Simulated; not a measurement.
# Single-point calculation of Al16As16H2CO2 (part 1 of 2)

- system: Al16As16H2CO2 (slab, 37 atoms in the cell)
- method: DFT PBE+D3(BJ), scalar-relativistic, plane waves, PAW, no spin polarisation

The structure derives from an entry of the Crystallography Open Database. It belongs to a series of runs on one base structure; here: the whole at its places in the relaxed adsorbed structure. Figures and captions count atoms from 1; the log counts them from 0 in places.

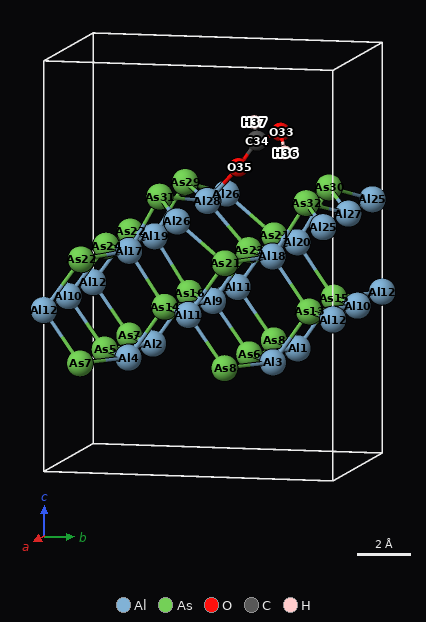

Figure 1. The input geometry (ball-and-stick view of the cell of the calculation, with the vacuum cut short, seen slightly off an axis; atoms are numbered from 1 in the order of the input). An atom can appear more than once, as a periodic image.

## Key numbers

```json
{"quantity": "outcome", "value": "converged"}
{"quantity": "electrons treated", "value": "306"}
{"quantity": "free energy", "value": "−87727.6585 eV"}
{"quantity": "work function, top face", "value": "3.94 eV"}
{"quantity": "work function, bottom face", "value": "4.33 eV"}
{"quantity": "Fermi energy", "value": "−0.690 eV"}
{"quantity": "gap on the k-point mesh", "value": "0.95 eV"}
{"quantity": "work function (upper face)", "value": "3.94 eV"}
{"quantity": "largest force (length of the vector)", "value": "1.727 eV/Å"}
{"quantity": "hardware", "value": "4 threads of Arm Neoverse V2, 24 GiB of memory available, shared host"}
{"quantity": "wall time", "value": "42 s (CPU time 2.7 min)"}
{"quantity": "peak memory", "value": "8.2 GiB"}
```

## Input
```yaml
crystal:
  lattice:
    - [8.0103882437, 0.0, 0.0]
    - [0.0, 11.3283996941, 0.0]
    - [0.0, 0.0, 26.9028911828]
  atoms:
    - { symbol: Al, position: [0.25, 0.75, 0.2973658089] }
    - { symbol: Al, position: [0.25, 0.25, 0.2973658089] }
    - { symbol: Al, position: [0.75, 0.75, 0.2973658089] }
    - { symbol: Al, position: [0.75, 0.25, 0.2973658089] }
    - { symbol: As, position: [0.5, 0.125, 0.2973658089] }
    - { symbol: As, position: [0.5, 0.625, 0.2973658089] }
    - { symbol: As, position: [0.0, 0.125, 0.2973658089] }
    - { symbol: As, position: [0.0, 0.625, 0.2973658089] }
    - { symbol: Al, position: [0.5, 0.5, 0.3718037958] }
    - { symbol: Al, position: [0.5, 0.0, 0.3718037958] }
    - { symbol: Al, position: [0.0, 0.5, 0.3718037958] }
    - { symbol: Al, position: [0.0, 0.0, 0.3718037958] }
    - { symbol: As, position: [0.75, 0.875, 0.3718037958] }
    - { symbol: As, position: [0.75, 0.375, 0.3718037958] }
    - { symbol: As, position: [0.25, 0.875, 0.3718037958] }
    - { symbol: As, position: [0.25, 0.375, 0.3718037958] }
    - { symbol: Al, position: [0.7506460207, 0.2528265433, 0.4501139123] }
    - { symbol: Al, position: [0.7468470199, 0.7476013231, 0.4485879911] }
    - { symbol: Al, position: [0.2508492041, 0.2553691986, 0.4509256024] }
    - { symbol: Al, position: [0.2515090097, 0.7493694348, 0.4490157706] }
    - { symbol: As, position: [-0.0002221869, 0.6260780704, 0.4474248595] }
    - { symbol: As, position: [0.0016941306, 0.1287690743, 0.4461536525] }
    - { symbol: As, position: [0.4987176054, 0.6231891351, 0.4462142627] }
    - { symbol: As, position: [0.4994207143, 0.1296765685, 0.4458180665] }
    - { symbol: Al, position: [0.005108406, -0.0326463461, 0.50371668] }
    - { symbol: Al, position: [0.000133338, 0.4612338975, 0.504807523] }
    - { symbol: Al, position: [0.496296557, -0.0324429355, 0.50282461] }
    - { symbol: Al, position: [0.5032182702, 0.4811673185, 0.5145444038] }
    - { symbol: As, position: [0.2525681395, 0.3616332524, 0.5301575937] }
    - { symbol: As, position: [0.2508588318, 0.858863871, 0.5290104998] }
    - { symbol: As, position: [0.7500354819, 0.3577254344, 0.5290081851] }
    - { symbol: As, position: [0.7501662972, 0.8653013326, 0.5266565221] }
    - { symbol: O, position: [0.5579141817, 0.7437601617, 0.6190071906] }
    - { symbol: C, position: [0.4847919178, 0.6493244004, 0.6023475713] }
    - { symbol: O, position: [0.5353654831, 0.5942701854, 0.5654540807] }
    - { symbol: H, position: [0.6435810765, 0.7727643623, 0.5933672679] }
    - { symbol: H, position: [0.3757513934, 0.6210485396, 0.6241395194] }
basis:
  ecutwfc: 420
kpoints:
  mp_grid: { grid: [2, 2, 1] }
hamiltonian:
  xc: pbe
  dispersion: d3bj
scf:
  occupations: { method: gaussian, width: 0.05 }
output:
  forces: true
  eigenvalues: true
  write_density: true
  volumetric_format: npy
efield:
  axis: 3
  dipole_correction: true
  ramp_width: 0.04
```

Launch command:
```bash
dft run input.yaml --threads 4 --pin off --max-ram 10240MiB --backend cpu --events-out ev --progress --plain --runs-dir out
```

## The program's output
```
Engine: dft, aarch64-unknown-linux-gnu
Pseudopotentials: kind: paw
Pseudopotential: Al, paw, valence charge 3, recommended cutoff 420 eV (normal), Al.paw
Pseudopotential: As, paw, valence charge 15, recommended cutoff 420 eV (normal), As.paw
Pseudopotential: O, paw, valence charge 6, recommended cutoff 420 eV (normal), O.paw
Pseudopotential: C, paw, valence charge 4, recommended cutoff 420 eV (normal), C.paw
Pseudopotential: H, paw, valence charge 1, recommended cutoff 420 eV (normal), H.paw
Functional definition: PBE
  parameter kappa = 0.804
  parameter beta = 0.06672455060314922
  exchange = pbe_x(kappa = kappa, mu = beta*pi^2/3)
  correlation = pbe_c(beta = beta)
Crystal: 37 atoms, lattice volume = 2441.300 Å³
Basis set: ecut = 420 eV, 47747 PW (Γ), exchange–correlation on 108×160×360 points (8 copies of the dense FFT grid, shifted against one another)
Bands: 190, of which v1, the nominal top of the filled ones, is band 153 counted from 1 (152 counted from 0)
Symmetry: 1 space group operations
Space group: P1 (ITA 1), of the structure as read, at distance tolerance 1.3e-4 Å
k-points: 4
Non-local potential: Al, projectors of the file, l = 0: 2, l = 1: 2, l = 2: 1
Non-local potential: As, projectors of the file, l = 0: 2, l = 1: 2, l = 2: 3, l = 3: 1
Non-local potential: O, projectors of the file, l = 0: 2, l = 1: 2, l = 2: 1
Non-local potential: C, projectors of the file, l = 0: 2, l = 1: 2, l = 2: 1
Non-local potential: H, projectors of the file, l = 0: 2, l = 1: 1
PAW form: soft (Blöchl's): semilocal exchange-correlation on the pseudo side does not see the compensation charge
PAW one-centre angular grid: Al, 110 points (default); XC on 64 Gauss nodes
PAW one-centre angular grid: As, 590 points (default); XC on 64 Gauss nodes
PAW one-centre angular grid: O, 110 points (default); XC on 64 Gauss nodes
PAW one-centre angular grid: C, 110 points (default); XC on 64 Gauss nodes
PAW one-centre angular grid: H, 110 points (default); XC on 64 Gauss nodes
Initial density: superposition of atomic densities (neutral atoms: chi_scale 0, normalization atom), corrected by the library's trained network
Initial wavefunctions: pseudopotential atomic-orbital guess
Functional: x = pbe(κ = 0.804, μ = 0.2195149727645171), c = pbe(β = 0.06672455060314922)
SCF iter   1: F=—  HF=-87727.733219 eV  |F-HF|=—  |Δ(HF+E_count)|=         —  Δρ=1.85e-3  dr2=2.85e-1  ethr=1.77e-3  p=-0.048 e·Å  D=-3.59e-3 V/Å  ΔV_dip=0.10 eV  dr2_dipole=1.27e-2  V_vac-E_F(+/−)=4.51/4.41 eV  ⟨swp⟩=7.0  Hψ=3208  notcnv=0  defer=15
efield: sawtooth ramp at fractional position 0.9408 (placed from the atoms, in the widest stretch of the axis that holds none; the zero of the levels goes with the place), width 0.0400; the density the first Hamiltonian is built on has a dipole p = -0.048 e·Å; the dipole correction subtracts the counter field D = -3.59e-3 V/Å, which shifts the + side's vacuum level by +0.10 eV against the − side's; the planar-averaged density in the ramp window peaks in size at 2.3e-6 e/Å³
preconditioner: auto → Resta (q_TF=auto, 1.930 Å⁻¹)  ε∞=2.2  [insulator: Δε(μ)=1.045 eV  Ē_g=8.121 eV  σ=0.050 eV  W_gap=1.00  n_scr=302 (ndim 8)  ℏωp=9.0 eV  f_vac=0.627  D(μ)=0.00/eV (n_scr^D=0)  ε∞_Penn≈2.2  vacuum switching on, ρ_ref=4.8e-3 e/Å³]
SCF iter   2: F=—  HF=-87727.663971 eV  |F-HF|=—  |Δ(HF+E_count)|=   6.92e-2  Δρ=1.07e-3  dr2=6.40e-2  ethr=9.31e-5  p=0.147 e·Å  D=1.09e-2 V/Å  ΔV_dip=-0.29 eV  dr2_dipole=3.63e-3  V_vac-E_F(+/−)=4.09/4.38 eV  ⟨swp⟩=2.8  Hψ=1204  notcnv=0  defer=119
SCF iter   3: F=—  HF=-87727.664001 eV  |F-HF|=—  |Δ(HF+E_count)|=   3.02e-5  Δρ=5.69e-4  dr2=5.73e-2  ethr=2.09e-5  p=0.090 e·Å  D=6.66e-3 V/Å  ΔV_dip=-0.18 eV  dr2_dipole=2.34e-2  V_vac-E_F(+/−)=4.14/4.32 eV  ⟨swp⟩=2.0  Hψ=1175  notcnv=0  defer=121
SCF iter   4: F=—  HF=-87727.659100 eV  |F-HF|=—  |Δ(HF+E_count)|=   4.90e-3  Δρ=3.34e-4  dr2=1.60e-2  ethr=1.87e-5  p=0.212 e·Å  D=1.57e-2 V/Å  ΔV_dip=-0.42 eV  dr2_dipole=4.35e-3  V_vac-E_F(+/−)=3.94/4.36 eV  ⟨swp⟩=2.0  Hψ=824  notcnv=0  defer=121
SCF iter   5: F=—  HF=-87727.658204 eV  |F-HF|=—  |Δ(HF+E_count)|=   8.97e-4  Δρ=1.66e-4  dr2=1.23e-3  ethr=5.23e-6  p=0.196 e·Å  D=1.45e-2 V/Å  ΔV_dip=-0.39 eV  dr2_dipole=1.28e-4  V_vac-E_F(+/−)=3.95/4.34 eV  ⟨swp⟩=1.5  Hψ=878  notcnv=0  defer=119
SCF iter   6: F=—  HF=-87727.658418 eV  |F-HF|=—  |Δ(HF+E_count)|=   2.15e-4  Δρ=6.58e-5  dr2=1.35e-4  ethr=4.02e-7  p=0.195 e·Å  D=1.44e-2 V/Å  ΔV_dip=-0.39 eV  dr2_dipole=2.96e-6  V_vac-E_F(+/−)=3.94/4.33 eV  ⟨swp⟩=2.0  Hψ=933  notcnv=0  defer=119
SCF iter   7: F=—  HF=-87727.658460 eV  |F-HF|=—  |Δ(HF+E_count)|=   4.15e-5  Δρ=2.25e-5  dr2=1.50e-5  ethr=4.42e-8  p=0.194 e·Å  D=1.44e-2 V/Å  ΔV_dip=-0.39 eV  dr2_dipole=4.99e-8  V_vac-E_F(+/−)=3.94/4.33 eV  ⟨swp⟩=2.0  Hψ=933  notcnv=0  defer=119
SCF iter   8: F=—  HF=-87727.658460 eV  |F-HF|=—  |Δ(HF+E_count)|=   2.32e-7  Δρ=7.94e-6  dr2=2.31e-6  ethr=4.89e-9  p=0.194 e·Å  D=1.44e-2 V/Å  ΔV_dip=-0.39 eV  dr2_dipole=1.45e-8  V_vac-E_F(+/−)=3.94/4.33 eV  ⟨swp⟩=2.0  Hψ=933  notcnv=0  defer=119
SCF iter   9: F=—  HF=-87727.658461 eV  |F-HF|=—  |Δ(HF+E_count)|=   1.69e-6  Δρ=3.18e-6  dr2=3.19e-7  ethr=7.54e-10  p=0.193 e·Å  D=1.43e-2 V/Å  ΔV_dip=-0.39 eV  dr2_dipole=1.50e-9  V_vac-E_F(+/−)=3.94/4.33 eV  ⟨swp⟩=2.0  Hψ=933  notcnv=0  defer=119
SCF iter  10: F=-87727.658462 eV  HF=-87727.658462 eV  |F-HF|=3.64e-8  |Δ(HF+E_count)|=   4.15e-7  Δρ=1.08e-6  dr2=4.19e-8  ethr=3.27e-11  p=0.193 e·Å  D=1.43e-2 V/Å  ΔV_dip=-0.39 eV  dr2_dipole=3.32e-12  V_vac-E_F(+/−)=3.94/4.33 eV  ⟨swp⟩=18.5  Hψ=3901  notcnv=0
SCF 1 converged in 10 iterations: F = -87727.658462 eV  dr2 = 4.19e-8
  greatest PAW one-centre occupation: 0.999 electrons in one spin orbital (limit 2), on the As atom at site 29 (counted from 0), in its partial waves of l = 2
```

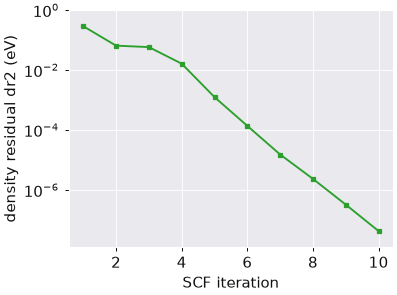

Figure 2. Convergence of the self-consistent field: density residual dr2 against the SCF iteration. The residual falls at every step.

```
SCF converged after 10 iterations
Free energy (F): -87727.658462 eV
Harris-Foulkes:  -87727.658462 eV  (|F-HF|=3.64e-8)
Internal energy: -87727.658462 eV  (E = F + TS)
E sigma→0 (E₀):  -87727.658462 eV
Fermi energy:    -0.690305 eV
Dipole field:    D = 0.014332 V/Å  (p = 0.193355 e·Å, saw-weighted, corrected)
Work function:   Φ+ = 3.9428 eV   Φ− = 4.3283 eV
Levels:          The Fermi level and band energies are counted from a zero that moves with the ramp; work functions are not
--- Per-component energies (eV) ---
  E_band       = -6628.307315
  E_kinetic    = 2467.790317
  E_local      = -227893.922140  (includes V_loc(G=0)·N_el)
  E_nonlocal   = -10433.738326
  E_hartree    = 113819.963613
  E_xc         = -2101.137275
  E_vxc        = -1980.906517  (∫ρ·V_xc dr)
  E_paw        = -37261.258303  (= ΣΔE_a)
  E_vpaw       = 3567.874075  (= ΣTr[D̂ρ^β])
  E_aug_tail   = 0.002608  (compensation charges beyond the density's cutoff)
  E_efield     = 0.001386  (sawtooth field / dipole correction)
  E_vefield    = 4.666599  (∫n·V_field dr)
  E_ewald      = 73682.191239
  E_disp       = -7.551579  (pairwise vdW)
  E_smearing   = -0.000000  (= −TS)
  E_closure    = 0.000000  (closes the sum)
  Σ components = -87727.658462   (vs F -87727.658462, Δ=0.00e0)
--- Forces (eV/Å), atoms counted from 1 ---
  atom   1  Al     0.02868797    -1.10048753     1.33089595
  atom   2  Al    -0.00486795    -1.06106786     1.35952071
  atom   3  Al    -0.02822600    -1.11749010     1.31650969
  atom   4  Al     0.00367172    -1.05317141     1.35469573
  atom   5  As     0.00290705     0.31463774    -1.25677127
  atom   6  As     0.00435065     0.37583522    -1.29661319
  atom   7  As    -0.00522101     0.30630536    -1.25501567
  atom   8  As    -0.00111737     0.35401714    -1.25073832
  atom   9  Al    -0.01314131     0.35504241     0.06041441
  atom  10  Al    -0.02307233     0.41201133     0.06164989
  atom  11  Al     0.00179270     0.41656729     0.14345134
  atom  12  Al     0.03119814     0.41661908     0.07760163
  atom  13  As     0.00760309     0.34931003    -0.11182644
  atom  14  As     0.01139931     0.33688236    -0.19794311
  atom  15  As    -0.01002215     0.33363047    -0.16185426
  atom  16  As    -0.00811059     0.35508702    -0.17025431
  atom  17  Al    -0.00427761     0.00041360     0.00443450
  atom  18  Al     0.00162921     0.00553635     0.00169662
  atom  19  Al     0.00513606    -0.00181996    -0.01508299
  atom  20  Al     0.00066874     0.00038966    -0.00649868
  atom  21  As     0.00077460     0.00034255     0.00298462
  atom  22  As     0.00112115     0.00281849     0.00082384
  atom  23  As    -0.00233386    -0.00135637     0.00465017
  atom  24  As    -0.00434537    -0.00160260    -0.00197594
  atom  25  Al    -0.00269341    -0.00280909     0.00156648
  atom  26  Al    -0.00136995     0.00309026     0.00328605
  atom  27  Al     0.00313246     0.00243708    -0.00362699
  atom  28  Al    -0.00262942     0.00084879    -0.01050698
  atom  29  As     0.00040412     0.00695915     0.00666730
  atom  30  As     0.00087309    -0.00119170     0.00343587
  atom  31  As     0.00353117    -0.00305368    -0.00086947
  atom  32  As     0.00141748    -0.00351123    -0.00228751
  atom  33  O     -0.00428515    -0.00270243     0.00616596
  atom  34  C      0.00427448     0.00032297    -0.00973238
  atom  35  O     -0.00114259    -0.00051472     0.00853692
  atom  36  H      0.00015547    -0.00008592    -0.00081041
  atom  37  H      0.00214733     0.00167093     0.00346729
  max |Σ_I F_I| component: 8.93e-5 eV/Å
--- Band table (eV) ---
```
